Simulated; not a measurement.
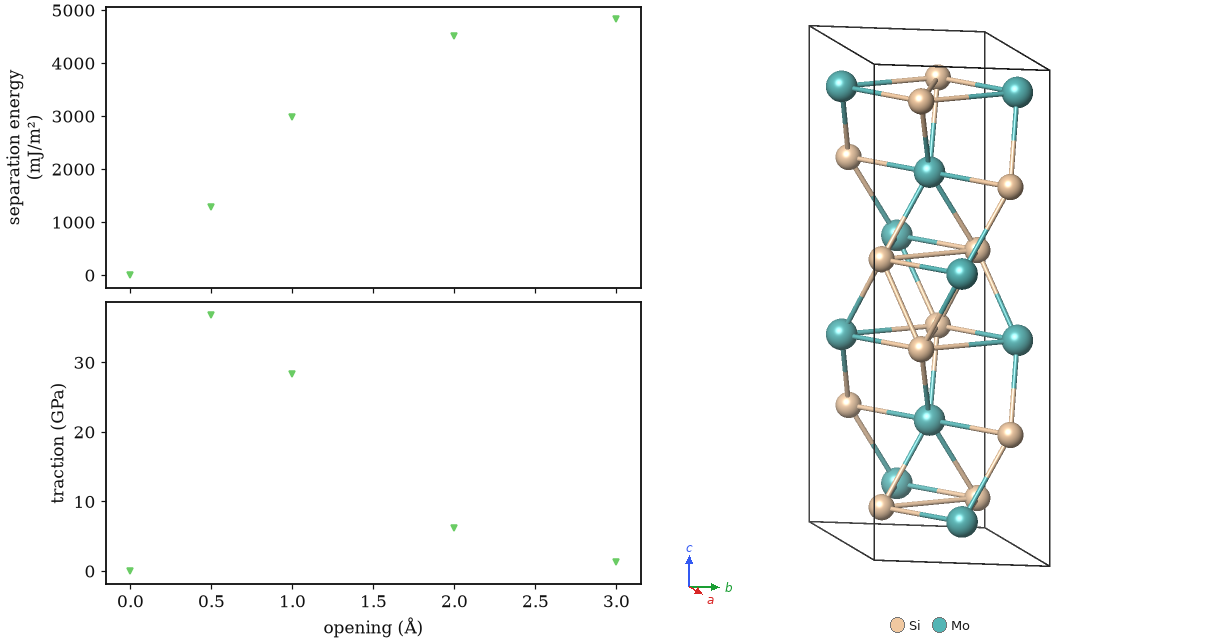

Plotted: separation energy and traction against opening for Si₂Mo, space group P6_222 (No. 180). The cell is drawn beside the plot.

Starting cell:
```yaml
crystal:
  lattice:
    - [-4.57444, 0.00000, 0.00000]
    - [-2.28722, -3.96158, 0.00000]
    - [0.00000, 0.00000, 13.13311]
  atoms:
    - { symbol: Si, position: [0.67166, 0.16417, 0.08332] }
    - { symbol: Si, position: [0.67166, 0.16417, 0.58332] }
    - { symbol: Si, position: [0.83583, 0.83583, 0.74998] }
    - { symbol: Si, position: [0.83583, 0.83583, 0.24998] }
    - { symbol: Si, position: [0.83583, 0.32834, 0.91665] }
    - { symbol: Si, position: [0.83583, 0.32834, 0.41665] }
    - { symbol: Si, position: [0.32834, 0.83583, 0.08332] }
    - { symbol: Si, position: [0.32834, 0.83583, 0.58332] }
    - { symbol: Si, position: [0.16417, 0.16417, 0.74998] }
    - { symbol: Si, position: [0.16417, 0.16417, 0.24998] }
    - { symbol: Si, position: [0.16417, 0.67166, 0.91665] }
    - { symbol: Si, position: [0.16417, 0.67166, 0.41665] }
    - { symbol: Mo, position: [0.50000, 0.00000, 0.91665] }
    - { symbol: Mo, position: [0.50000, 0.00000, 0.41665] }
    - { symbol: Mo, position: [0.50000, 0.50000, 0.74998] }
    - { symbol: Mo, position: [0.50000, 0.50000, 0.24998] }
    - { symbol: Mo, position: [0.00000, 0.50000, 0.08332] }
    - { symbol: Mo, position: [0.00000, 0.50000, 0.58332] }
```

Method: rigid opening of a crystal across a plane by lengthening cell vector c along the normal, one cut a cell, unrelaxed, by plane-wave density functional theory with PAW datasets, free energies less that of the undisturbed cell; scalar-relativistic. Level: PBEsol, no spin polarisation.

wave cutoff 420 eV; k mesh 10×10×3; occupations Gaussian; smearing width 0.15 eV; k shift (0, 0, 0) (mesh steps); start relaxed; height of the cut 0 (fraction of cell vector c).

Q: Read off the course of the separation energy.

A: It rises from 0.0 mJ/m² at opening 0.0 Å to 4825.8 mJ/m² at 3.0 Å.

Q: How does the traction vary with opening?

A: It goes from 0.01 GPa at opening 0.0 Å to 1.31 GPa at 3.0 Å, not monotonically, with a high of 36.78 GPa at 0.5 Å.

Limits of the calculation: odd k mesh can miss points on the zone edge.

Run times: 5 of the runs behind this (PBEsol single point; inputs of 18 atoms) needed 39 s to 1.7 min of wall time each (median 66 s), on 2 threads of Arm Neoverse V1. Launch command: `dft run input.yaml --threads 2 --pin off --max-ram 5120MiB --backend cpu --events-out ev --progress --plain --runs-dir out`. The hosts were shared, so the times are rough. The program was a development build.
